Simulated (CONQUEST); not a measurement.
# A series of single points on Y

System: Y (Fm-3m, 2 atoms in the cell).
Method: Kohn-Sham DFT of a periodic cell, PBE, PseudoDojo NC PBE, no spin polarisation (CONQUEST 1.3).

The 7 runs differ only in the geometry, by an even scaling of the cell at fixed fractional positions. The structure derives from a Materials Project entry.

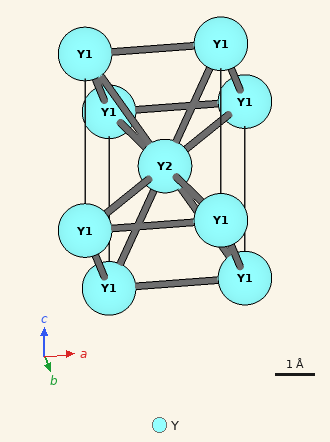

Figure 1. The structure of run 4 (ball-and-stick view of the cell of the calculation, seen at an oblique angle; atoms are numbered from 1 in the order of the input).

### Input of run 4
```
IO.Title Y
IO.Coordinates coords.dat
IO.FractionalAtomicCoords T
IO.Iprint 2
IO.Iprint_init 1
General.NumberOfSpecies 1
General.PseudopotentialType hamann
AtomMove.TypeOfRun static
AtomMove.FullStress T
Grid.PointsAlongX 36
Grid.PointsAlongY 36
Grid.PointsAlongZ 48
DM.SolutionMethod diagon
Diag.MPMesh T
Diag.GammaCentred T
Diag.MPMeshX 7
Diag.MPMeshY 7
Diag.MPMeshZ 5
Diag.kT 0.00183747
minE.SCTolerance 1e-6
SC.MaxIters 100
IO.AtomChargeOutput T
%block ChemicalSpeciesLabel
1 88.910 Y
%endblock
```

Command:
```bash
Conquest
```

Lattice vectors (Å) and fractional positions of run 4:
```
   3.609060    0.000000    0.000000
   0.000000    3.609060    0.000000
   0.000000    0.000000    5.103982
Y   0.000000  0.000000  0.000000
Y   0.500000  0.500000  0.500000
```

Run 5 has the same physical settings and fractional positions; its lattice vectors (Å) are:
```
   3.632962    0.000000    0.000000
   0.000000    3.632962    0.000000
   0.000000    0.000000    5.137784
```

### Results, with one run withheld

| run | volume per atom (Å³) | free energy per atom, from the lowest run given (meV) | pressure (GPa) |
| --- | --- | --- | --- |
| 1 | 31.246 | 8.68 | 2.07 |
| 2 | 31.911 | 2.28 | 1.07 |
| 3 | 32.576 | 0.00 | 0.14 |
| 4 | 33.240 | 1.21 | −0.61 |
| 5 | 33.905 | ? | ? |
| 6 | 34.570 | 12.24 | −2.09 |
| 7 | 35.235 | 22.04 | −2.65 |

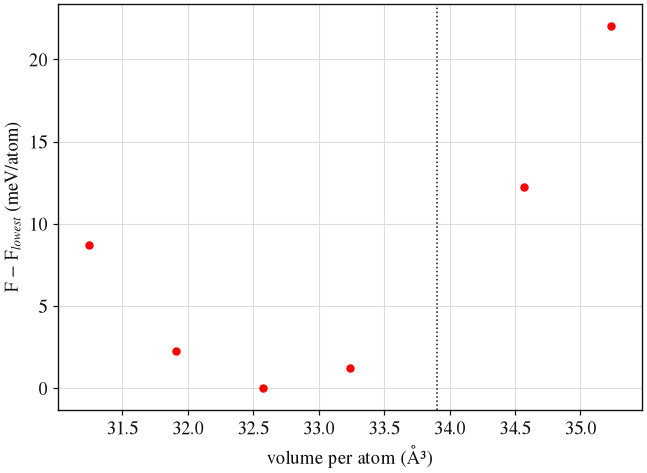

Figure 2. Free energy per atom of the runs given; the dotted line marks run 5.

Fit the runs given and predict run 5.

A cubic polynomial in V^(−2/3) (the Birch–Murnaghan form), fitted to the 6 runs given, misses them by at most 0.13 meV per atom. With x = V^(−2/3) − 0.09704 Å⁻², it reads F = 0.52522 − 1498.2 x + 9.6973e+05 x² + 3.9077e+05 x³ (meV per atom). At run 5 it gives 5.31 meV per atom, and the run itself gives 5.01. The slope of the fit gives a pressure −dF/dV of −1.37 GPa there, and the run prints −1.27 GPa. The two needn't agree exactly: the fit is approximate, and the printed stress carries an error of its own. The fit has its minimum at 32.690 Å³ per atom, where V d²F/dV² gives 40.5 GPa: the bulk modulus at this level, since symmetry fixes the shape and the positions.

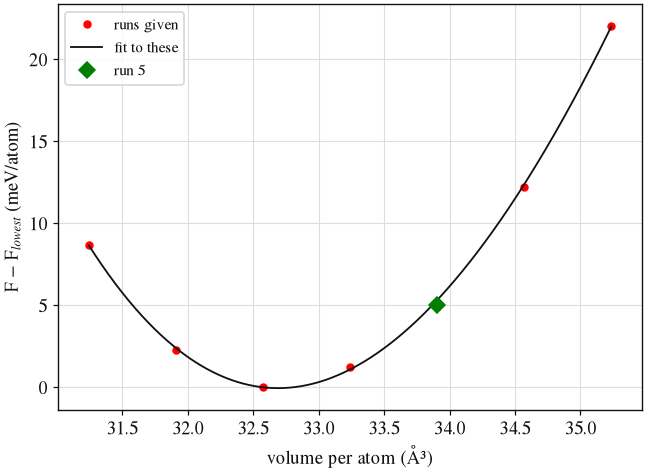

Figure 3. The fit and the withheld run.

### Some lines of the output (run 5)
```
[...]
      Using Fermi-Dirac smearing
          Free Energy (E-TS)               :       -81.582922214202540 Ha
          DFT Total Energy                 :       -81.575233230727633 Ha
          Free Energy (E-TS)               :       -81.579042526491676 Ha
          DFT Total Energy                 :       -81.577637097016066 Ha
          Free Energy (E-TS)               :       -81.578898845202218 Ha
          DFT Total Energy                 :       -81.577784359892036 Ha
          Free Energy (E-TS)               :       -81.578909258057777 Ha
          DFT Total Energy                 :       -81.577785747122022 Ha
          Free Energy (E-TS)               :       -81.578909609156952 Ha
          DFT Total Energy                 :       -81.577786144289703 Ha
      | Free Energy as E-TS      =       -81.578909609156952 Ha
      |* DFT total energy        =       -81.577786144289703 Ha
    force: Average pressure:     -1.27421562 GPa
```

Notes: With a small basis of atomic orbitals these values can differ much from converged plane-wave results.

Cost: 7 timed runs behind this (PBE equation of state) took 24 to 27 s of wall time each (median 25 s), on one thread of AMD EPYC 9R45 (Zen 5). The hosts were shared with other jobs.
